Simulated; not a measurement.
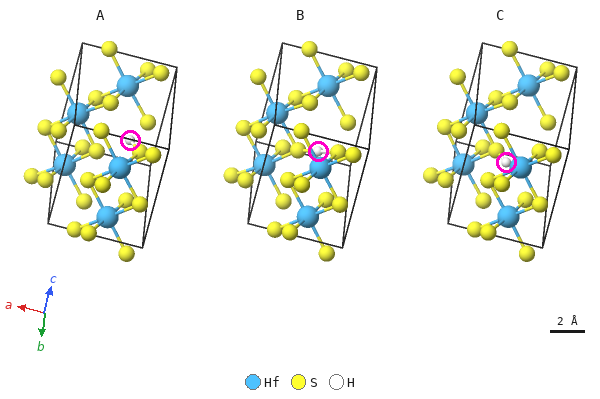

3 geometries from a converged minimum-energy path of a defect cell of composition Hf4HS8 (cell charge −1) (13 atoms in the cell), shuffled. The picture is a ball-and-stick view of the reduced simulation cell (origin moved), seen from a free direction. The moving atom is ringed, with any periodic copies. Lengths and directions refer to the drawn axes. Bonds to atoms that aren't drawn are left out.

The calculation used DFT PBE+D3(BJ), scalar-relativistic, plane waves, PAW. Run with plane-wave cutoff 420 eV; k-point mesh 3 × 3 × 3; Gaussian smearing 0.02 eV; 5 movable images; climbing image.

**Which of them lies highest in energy?**

B. In order along the path, whose images run from 0 to 6: C (image 0, 0.000 eV), B (image 3, +0.151 eV), A (image 6, 0.000 eV). The H atom travels furthest, 2.02 Å from end to end, roughly along [−1 −1 1], on a path that bends up to 0.10 Å away from the straight line. At the highest image its nearest neighbour (S) is 1.66 Å away, against 1.37 Å at the start, and the surrounding atoms stand up to 0.13 Å off the mean of their end positions. Breaking: H–S (1.37 → 2.55 Å). Forming: H–S (2.55 → 1.37 Å).

Limits of the set-up: the periodic images lie only 6.8 Å apart, so the values are limited by the cell's size; the cell is charged, on a uniform background, and energies carry no finite-size correction.

The run took 3.6 min on 4 threads of Intel(R) Xeon(R) Platinum 8488C (Sapphire Rapids), with other jobs on the host, peak memory 2.1 GiB.
